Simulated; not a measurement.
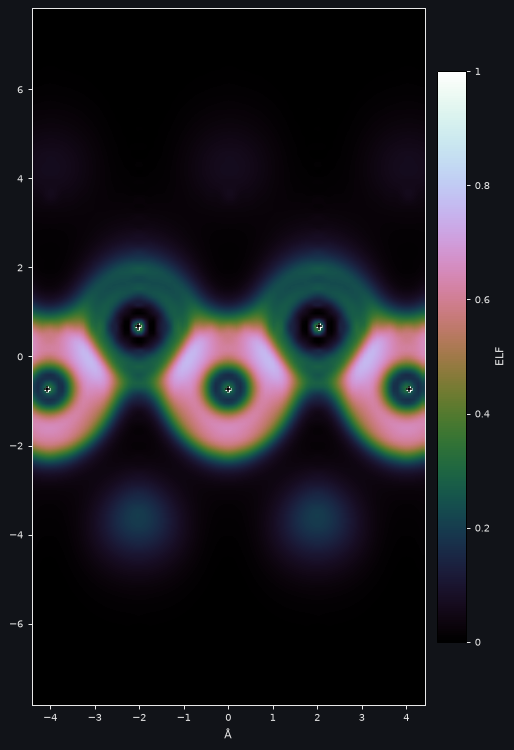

The electron localisation function on a plane through atoms (crosses mark nuclei in the plane).

Theory: DFT PBE, scalar-relativistic, plane waves, PAW.

Candidates:
A. GaAs (slab), a = 4.06 Å, b = 4.06 Å, c = 29.14 Å, α = 90.00°, β = 90.00°, γ = 90.00°. 
B. AlAs, a = 5.73 Å, b = 5.73 Å, c = 5.73 Å, α = 90.00°, β = 90.00°, γ = 90.00°. Space group F-43m.
C. CoSn₂, a = 6.38 Å, b = 6.38 Å, c = 5.48 Å, α = 90.00°, β = 90.00°, γ = 90.00°. Space group I4/mcm; computed without spin polarisation.

Which system is this?

Candidate A: GaAs on the (010) plane of the calculation cell, a cut from vacuum to vacuum, which holds As and Ga. Ga–As (2.46 Å): the ELF peaks at about 0.75 between the atoms.

Cost: 3 timed runs behind this (inputs of 2 to 6 atoms) needed 5.7 to 88 s of wall time each, on 1 to 4 threads of AMD EPYC 9R45 (Zen 5) or Arm Neoverse V1. The hosts were shared, and the program was a development build.
